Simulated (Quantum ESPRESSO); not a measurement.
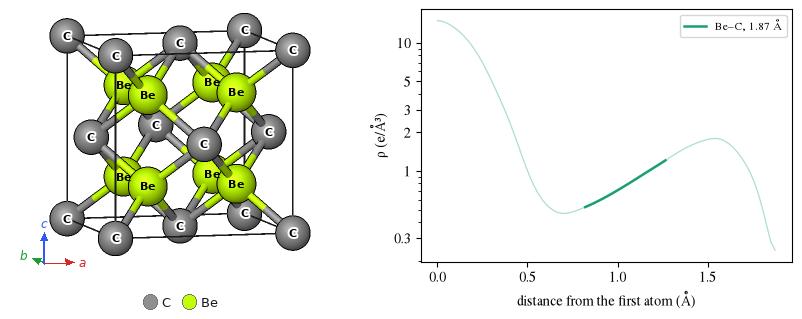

Figure 1: Be2C. Valence pseudo-density along straight lines between neighbouring atoms. Thin, pale parts lie inside the atomic spheres. The structure is drawn too.

Space group Fm-3m.

The calculation used Kohn-Sham DFT of a periodic cell, HSE06, SG15 PBE 1.2 (Quantum ESPRESSO).

Core electrons are replaced by pseudopotentials, and the valence fields are smoothed inside the atomic spheres.

```yaml
crystal:
  lattice:
    - [4.33000, 0.00000, 0.00000]
    - [0.00000, 4.33000, 0.00000]
    - [0.00000, 0.00000, 4.33000]
  atoms:
    - { symbol: C, position: [0.00000, 0.00000, 0.00000] }
    - { symbol: C, position: [0.50000, 0.50000, 0.00000] }
    - { symbol: C, position: [0.50000, 0.00000, 0.50000] }
    - { symbol: C, position: [0.00000, 0.50000, 0.50000] }
    - { symbol: Be, position: [0.75000, 0.25000, 0.25000] }
    - { symbol: Be, position: [0.25000, 0.75000, 0.25000] }
    - { symbol: Be, position: [0.25000, 0.25000, 0.75000] }
    - { symbol: Be, position: [0.75000, 0.75000, 0.75000] }
    - { symbol: Be, position: [0.25000, 0.25000, 0.25000] }
    - { symbol: Be, position: [0.75000, 0.75000, 0.25000] }
    - { symbol: Be, position: [0.75000, 0.25000, 0.75000] }
    - { symbol: Be, position: [0.25000, 0.75000, 0.75000] }
```

> What can be read from the curves?

Be–C (1.87 Å): the density is about 0.63 e/Å³ at the midpoint.

Time and hardware: the HSE06 single point behind this (3 atoms in its input) took 2.2 min of wall time on 2 MPI ranks of Intel Xeon 6975P-C (Granite Rapids). The host was shared with other jobs, which can slow a run. Quantum ESPRESSO was version 7.5.
